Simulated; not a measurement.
# Calculations on SiC

## 1. Relaxation

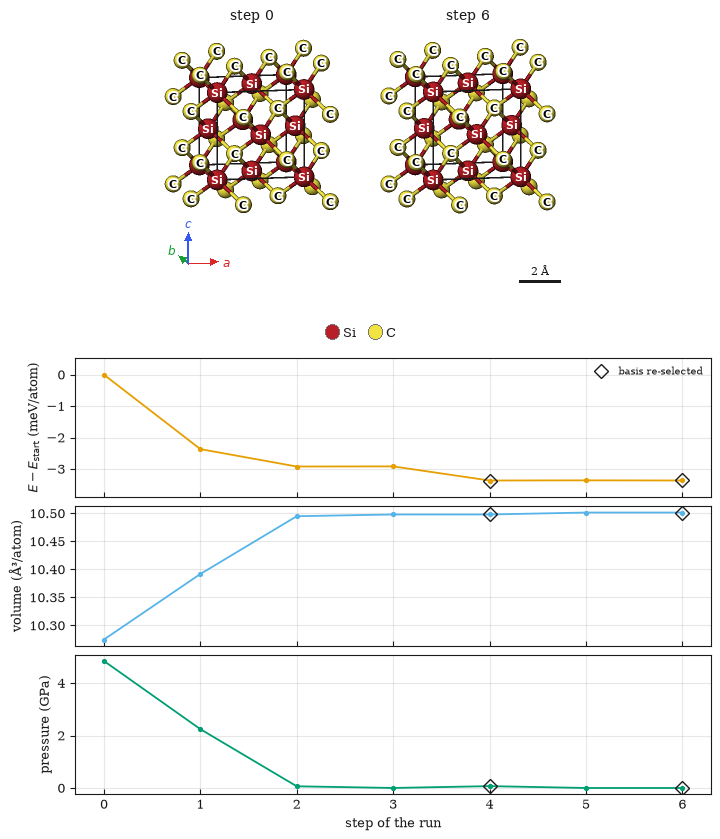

First and last geometry of a relaxation of crystalline SiC (set up in F-43m), with the history of the run. A ball-and-stick model of the conventional cell (4 times the calculation's cell), seen slightly off an axis. Lengths and directions refer to the drawn axes.

Level of theory: DFT PBE, scalar-relativistic, plane waves, PAW. Set-up: plane-wave cutoff 420 eV; k-point mesh 12 × 12 × 12; occupations gaussian; smearing width 0.02 eV; no spin polarisation; cell and atoms relaxed; force threshold 0.005 eV/Å; at most 80 steps.

### Did the run converge, and what did it change?

It converged. The energy falls by 3.4 meV per atom in 4 accepted moves (6 points after the start). All forces vanish by symmetry, so only the cell relaxes. The pressure goes from 4.84 to 0.00 GPa. The SCF was repeated twice at an unchanged geometry on a basis and grid sized afresh for the cell, which shifted the energy by 0.4 meV per atom at most. No atom moves by more than 0.005 Å relative to the cell. The drawn cell changes as follows: a = b = c 4.348 → 4.380 Å (+0.7 %); the volume changes by +2.2 %. Near-neighbour distances that change, for instance: C–Si 1.883 → 1.896 Å. The space group stays F-43m (No. 216). The run took 12 s on 1 thread of Arm Neoverse V2, with other jobs on the host, peak memory 0.29 GiB.

## 2. Scan

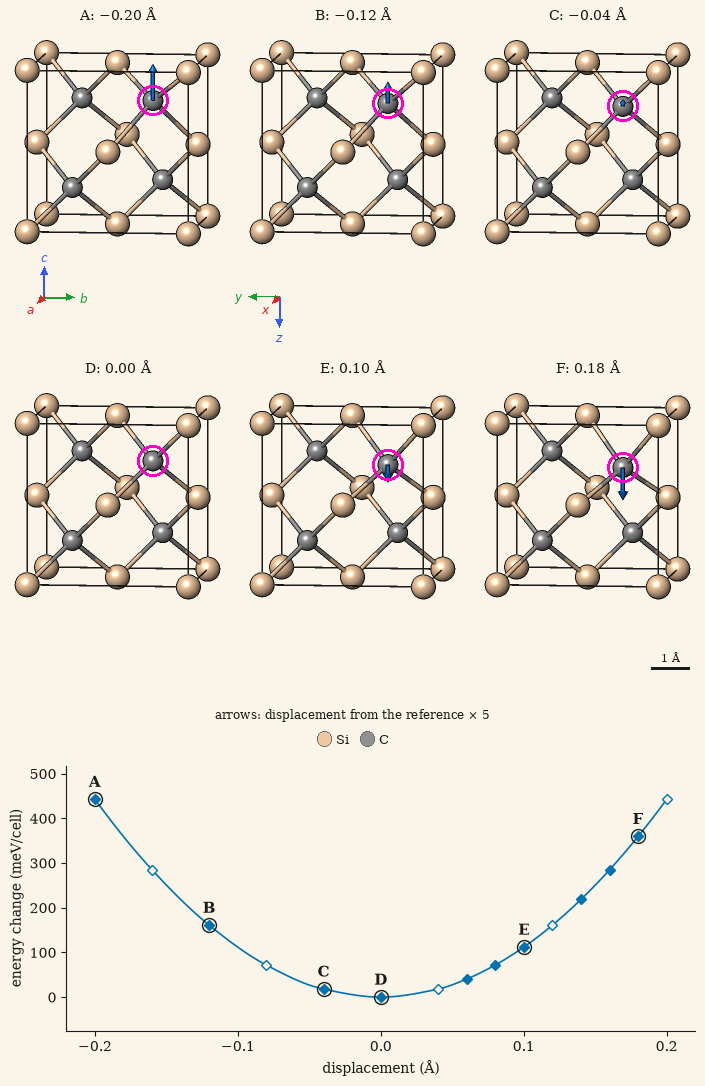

A scan of a crystal of SiC (F-43m): a C atom (one in each cell of 8 atoms) is moved along Cartesian [0 0 1], all else fixed. The lettered frames are marked on the plot. Hollow markers are points alike by symmetry, not computed again. Style: ball-and-stick. Shown: the cell of the calculation, from a free direction. The ringed atoms are those of the scanned coordinate. Blue arrows: displacements from the reference.

These are results of an electronic-structure code, DFT PBE, scalar-relativistic, plane waves, PAW, not measurements. Set-up: plane-wave cutoff 420 eV; k-point mesh 6 × 6 × 6; occupations gaussian; smearing width 0.05 eV; no spin polarisation. Energies (free energies at the smearing named) are counted from the relaxed crystal.

Describe the profile.

Of the computed points the lowest is at the displacement 0.00 Å, 0 meV/cell. The end points stand at 443 meV/cell (−0.20 Å) and 443 meV/cell (0.20 Å). The curvature at zero is about 22 eV/Å². The well is symmetric. At the highest point the shortest interatomic distance is 1.79 Å, against 1.90 Å in the reference. The distortion takes the space group from F-43m to Cmm2.

## 3. Scan

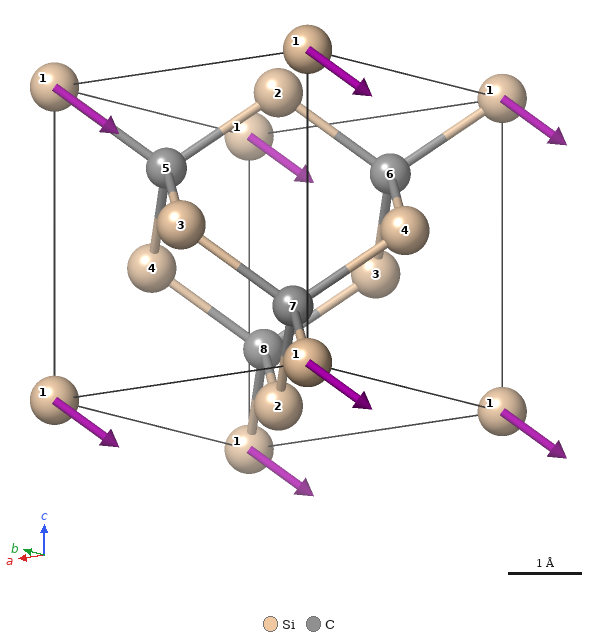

Energy scan for crystalline SiC (F-43m), in which Si1 (one in each cell of 8 atoms) is moved towards the nearest copy of atom 5 (C) at 1.896 Å, all else fixed. The picture shows the reference cell. The purple arrows give the direction of positive displacement. The picture is a ball-and-stick view of the cell of the calculation, seen from a free direction.

All numbers below come from an electronic-structure code, DFT PBE, scalar-relativistic, plane waves, PAW. Settings: plane-wave cutoff 420 eV; k-point mesh 6 × 6 × 6; occupations gaussian; smearing width 0.05 eV; no spin polarisation. Energies (free energies at the smearing named) are counted from the relaxed crystal.

Input file:
```yaml
crystal:
  lattice:
    - [4.3797281854, 0.0, 0.0]
    - [0.0, -4.3797281854, 0.0]
    - [0.0, 0.0, -4.3797281854]
  atoms:
    - { symbol: Si, position: [0.0, 0.0, 0.0] }
    - { symbol: Si, position: [0.5, 0.5, 0.0] }
    - { symbol: Si, position: [0.5, 0.0, 0.5] }
    - { symbol: Si, position: [0.0, 0.5, 0.5] }
    - { symbol: C, position: [0.75, 0.75, 0.75] }
    - { symbol: C, position: [0.25, 0.25, 0.75] }
    - { symbol: C, position: [0.25, 0.75, 0.25] }
    - { symbol: C, position: [0.75, 0.25, 0.25] }
basis:
  ecutwfc: 420
kpoints:
  mp_grid: { grid: [6, 6, 6] }
hamiltonian:
  xc: pbe
scf:
  occupations: { method: gaussian, width: 0.05 }
output:
  forces: true
  stress: true
  eigenvalues: true
  write_density: true
  write_potential: true
  elf: true
  volumetric_format: npy
```

Command:
```bash
dft run input.yaml --threads 1 --pin off --max-ram 2560MiB --backend cpu --events-out ev --progress --plain --runs-dir out
```

> Give the energy at each point (the displacement: −0.20, −0.16, −0.12, −0.08, −0.04, 0.00, 0.08, 0.12, 0.16, 0.20 Å).

```csv
displacement (Å),energy change (meV/cell)
−0.20,419
−0.16,277
−0.12,161
−0.08,74
−0.04,19
0.00,0
0.08,85
0.12,199
0.16,367
0.20,598
```

Of the computed points the lowest is at the displacement 0.00 Å, 0 meV/cell. The end points stand at 419 meV/cell (−0.20 Å) and 598 meV/cell (0.20 Å). The curvature at zero is about 25 eV/Å². The well is lopsided: at ±0.20 Å the energy is 1.4 times higher on the positive side. At the highest point the shortest interatomic distance is 1.70 Å, against 1.90 Å in the reference. The distortion takes the space group from F-43m to R3m.
